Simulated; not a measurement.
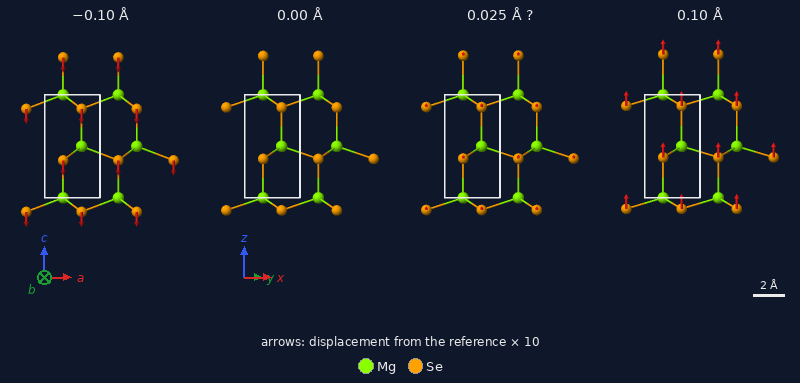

Energy scan for crystalline MgSe (P6_3mc), in which the whole Se sublattice is shifted rigidly, along Cartesian [0 0 1], all else fixed. A ball-and-stick model of the cell of the calculation, repeated 2 × 1 × 1 with one cell outlined, seen along the b axis. Red arrows: displacements from the reference.

The calculation used an electronic-structure code, DFT PBE, scalar-relativistic, plane waves, PAW. Set-up: plane-wave cutoff 420 eV; k-point mesh 6 × 6 × 4; occupations gaussian; smearing width 0.05 eV; no spin polarisation. Energies (free energies at the smearing named) are counted from the cell as listed in its source, which wasn't relaxed.

```
displacement (Å)  energy change (meV/cell)
         −0.1000                      56.2
         −0.0750                      31.0
         −0.0500                      13.7
         −0.0250                       3.6
          0.0000                       0.0
          0.0250                         ?
          0.0500                       9.9
          0.0750                      22.3
          0.0875                      30.1
          0.1000                      38.9
```

> One row is withheld. What is its energy?

A straight line between the two neighbours gives 5.0 meV/cell. A cubic through the four nearest rows (−0.0250, 0.0000, 0.0500, 0.0750) gives, with Lagrange weights, (−0.1667)(3.6) + (0.6667)(0.0) + (0.6667)(9.9) + (−0.1667)(22.3) = 2.3 meV/cell. The calculation gives 2.3 meV/cell, so the cubic is right to the digits shown and the straight line 2.7 meV/cell too high, as the curve bends upwards here.

The whole profile:

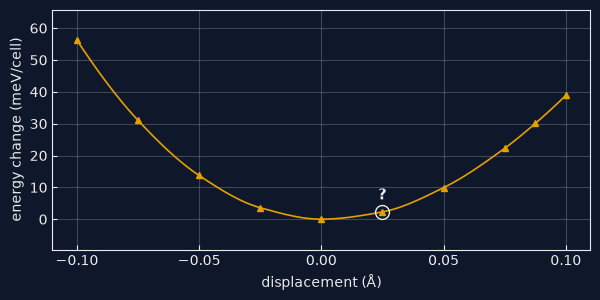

Run times: 10 of the runs behind this (PBE single point; inputs of 4 atoms) took 2.5 to 2.6 s of wall time each (median 2.6 s), on one thread (processor not recorded). The program was a development build.
